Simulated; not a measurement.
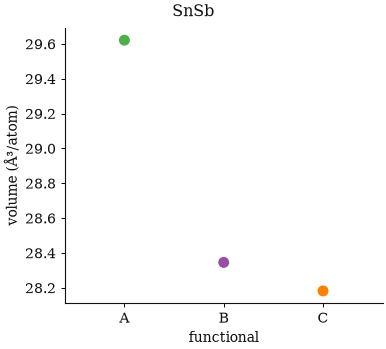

The figure shows the volume by functional for SnSb, space group R-3m (No. 166). The labels are replaced by letters. In alphabetical order the cases are: PBE; PBE+D3(BJ); PBEsol.

The given structure:
```xyz
2
Lattice="2.1534 1.2433 3.5737 -2.1534 1.2433 3.5737 0.0000 -2.4865 3.5737" Properties=species:S:1:pos:R:3 pbc="T T T"
Sn    0.0000    0.0000    0.0000
Sb    0.0000    0.0000    5.3606
```

Computed with an electronic-structure code: volume and cell lengths of one structure relaxed by several density functionals; plane waves with PAW datasets, Γ-centred k mesh. All runs: no spin polarisation.

- occupations: Gaussian
- smearing width: 0.1 eV

The space group named is that of the starting cell.

Question: Which letter stands for which functional?

Answer: A: PBE (29.6 Å³/atom); B: PBE+D3(BJ) (28.3 Å³/atom); C: PBEsol (28.2 Å³/atom).

Time and hardware: 3 of the runs behind this (inputs of 2 atoms) took 29 to 55 s of wall time each, on one thread of Arm Neoverse V1 (where recorded). Some hosts were shared, and the program was a development build.
